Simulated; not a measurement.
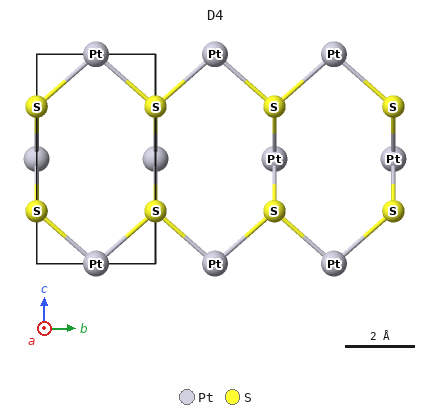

Solid PtS (set up in P4_2/mmc), relaxed (cell and atoms) with several dispersion corrections. The picture shows the result with D4. Style: ball-and-stick. Shown: the cell of the calculation, repeated 1 × 3 × 1 with one cell outlined, along the a axis.

Computed with an electronic-structure code: PBE, built-in PAW. (plane-wave cutoff 420 eV; k-point mesh 8 × 8 × 5; occupations fermi-dirac; smearing width 0.05 eV; no spin polarisation; cell and atoms relaxed; force threshold 0.01 eV/Å)

```csv
dispersion correction,volume (Å³/atom),a (Å),c (Å)
D4,18.464,3.475,6.114
D3(BJ),18.444,3.474,6.114
D3(BJ)-ATM,?,?,?
none,19.060,3.532,6.112
```

Estimate the missing row from the others, and compare with the calculation.

Answer. With D3(BJ)-ATM the volume falls between D4 (18.464) and none (19.060). The calculation gives 18.544 Å³/atom (a = 3.483 Å, c = 6.114 Å). In order of volume: D3(BJ) < D4 < D3(BJ)-ATM < none; the spread is 3.3 %.

Whether another phase lies lower wasn't checked.

Timing: 4 timed runs behind this (inputs of 4 atoms) needed 7.1 to 7.2 s of wall time each, on 2 threads of Intel Xeon Platinum 8488C (Sapphire Rapids). For example: PBE+D3(BJ) cell relaxation, 7.1 s; PBE+D4 cell relaxation, 7.2 s. Each time covers all that its run computed. The hosts were shared with other jobs. The program was a development build.
